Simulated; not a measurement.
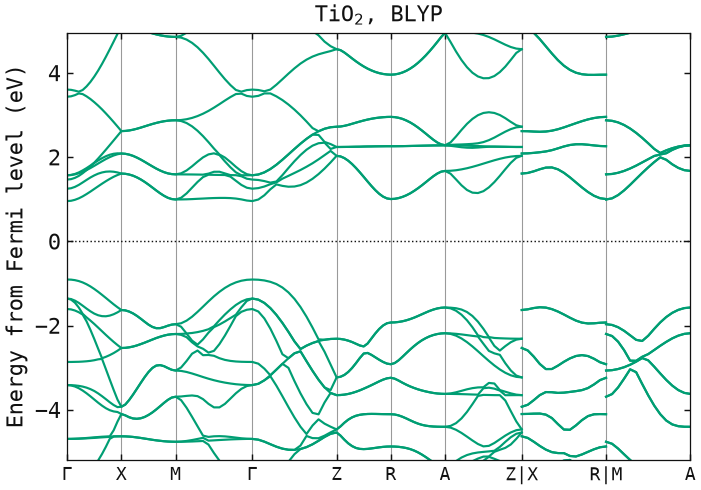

Describe the figure.

Band structure of rutile TiO2, space group P4_2/mnm, 6 atoms in the cell (a = 4.600 Å, c = 2.959 Å (tetragonal axes)). Method: BLYP, built-in PAW, no spin polarisation, no spin-orbit coupling, 6×6×9 k mesh, 420 eV cutoff, Fermi-Dirac smearing of 0.05 eV. Energies are counted from the Fermi level.

A semiconductor. The gap along this path is 1.86 eV and direct: both edges lie at Γ. At M the lowest conduction band lies only 0.04 eV higher. The top valence level at Γ is a single band, not degenerate (spin aside). The top valence band spans 1.6 eV and the lowest conduction band 1.1 eV. The direct gaps are 2.93 eV at R, 4.35 eV at Z and 2.96 eV at M.

The PAW data sets were made with another functional. LDA, GGA and most meta-GGA functionals understate gaps. The cell is at 10 GPa in this functional. The cell is a database's computed one.

The BLYP band structure behind this (6 atoms in its input) took 6.8 s on 2 threads of Arm Neoverse V1, with a peak memory of 0.4 GiB. The host was shared, so the time is rough. The program was a development build.
